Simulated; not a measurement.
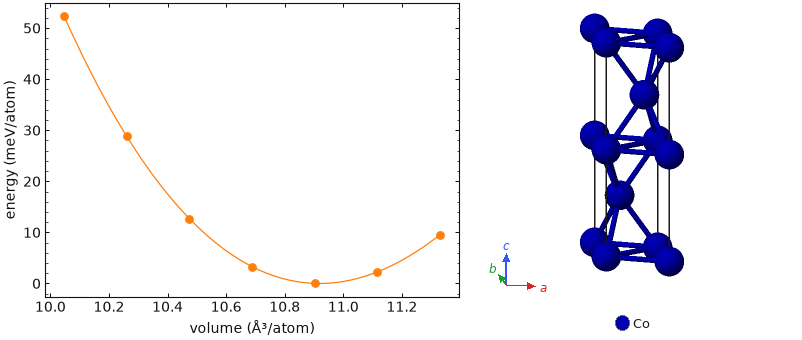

Plotted: energy against volume for Co, space group P6_3/mmc (No. 194). The conventional cell is drawn beside the plot.

The given structure:
```cif
data_structure
_symmetry_space_group_name_H-M 'P 1'
_symmetry_Int_Tables_number 1
_cell_length_a 2.4706
_cell_length_b 2.4706
_cell_length_c 8.0882
_cell_angle_alpha 90.000
_cell_angle_beta 90.000
_cell_angle_gamma 120.000
_cell_volume 42.75
loop_
_atom_site_label
_atom_site_type_symbol
_atom_site_fract_x
_atom_site_fract_y
_atom_site_fract_z
_atom_site_occupancy
Co1 Co 0.66667 0.33333 0.75000 1
Co2 Co 0.00000 0.00000 0.50000 1
Co3 Co 0.33333 0.66667 0.25000 1
Co4 Co 0.00000 0.00000 0.00000 1
```

Calculation: plane-wave DFT, collinear spins; energies at scaled volumes of the given cell, shape and fractions fixed, counted from the fit's minimum, third-order Birch-Murnaghan fit. Level: PBE, collinear spin.

| setting | value |
| --- | --- |
| k mesh | 12×12×4 |
| occupations | Fermi–Dirac |
| smearing width | 0.05 eV |
| potentials | built-in PAW |
| wave cutoff | 420 eV |
| density cutoff | 1680 eV |

From this curve and the settings, what does the calculation give for the pressure at the same points?

The pressure falls from 20.59 GPa at volume 10.05 Å³/atom to −7.14 GPa at 11.33 Å³/atom, and changes sign near 10.92 Å³/atom.

```json
{"volume (Å³/atom)": "10.05", "pressure (GPa)": "20.59"}
{"volume (Å³/atom)": "10.26", "pressure (GPa)": "14.75"}
{"volume (Å³/atom)": "10.47", "pressure (GPa)": "9.50"}
{"volume (Å³/atom)": "10.69", "pressure (GPa)": "4.68"}
{"volume (Å³/atom)": "10.90", "pressure (GPa)": "0.30"}
{"volume (Å³/atom)": "11.12", "pressure (GPa)": "-3.63"}
{"volume (Å³/atom)": "11.33", "pressure (GPa)": "-7.14"}
```

Note: the atomic fractions, and in a volume scan the shape, are frozen while scaling, which makes layered, chain and framework solids too stiff.

Cost: a run of the PBE equation of state behind this (4 atoms in its input) took 1.9 min of wall time on one thread of Intel Xeon at 2.3 GHz. The host was shared, so the time is rough. The program was a development build.
